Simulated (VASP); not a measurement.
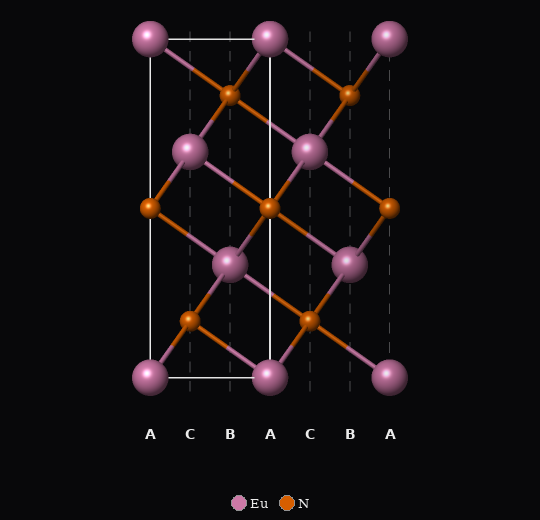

Projection along an edge of the hexagonal mesh, stacking direction [111] upwards. The dashed lines mark the three columns A (0, 0), B (1/3, 2/3) and C (2/3, 1/3). The box is the hexagonal cell of the face-centred cubic lattice. The sequence starts with the first layer at or above the cell's origin.

EuN. Coordinates: an entry of the Crystallography Open Database, as set up for an electronic-structure calculation.

**List the layers of one repeat.**

Eu(A) – N(C) – Eu(B) – N(A) – Eu(C) – N(B) (six layers in 8.68 Å).

**How are the N layers alone stacked?**

N layers alone: CAB, the cubic close-packed type.

**Which positions between or in the N layers do the other atoms fill?**

Eu: three octahedral sites in each hexagonal cell.

Heights of the layers:

| layer | atoms (column) | height (Å) | to next (Å) |
| --- | --- | --- | --- |
| 1 | Eu(A) | 0.00 | 1.45 |
| 2 | N(C) | 1.45 | 1.45 |
| 3 | Eu(B) | 2.89 | 1.45 |
| 4 | N(A) | 4.34 | 1.45 |
| 5 | Eu(C) | 5.79 | 1.45 |
| 6 | N(B) | 7.24 | 1.45 |

The PBE single point behind this (2 atoms in its input) took 2 min (wall time) on one MPI rank of Intel Xeon Platinum 8488C (Sapphire Rapids). Command: `mpirun -np 1 vasp_std > vasp.out`. The host was shared, so the time is rough.
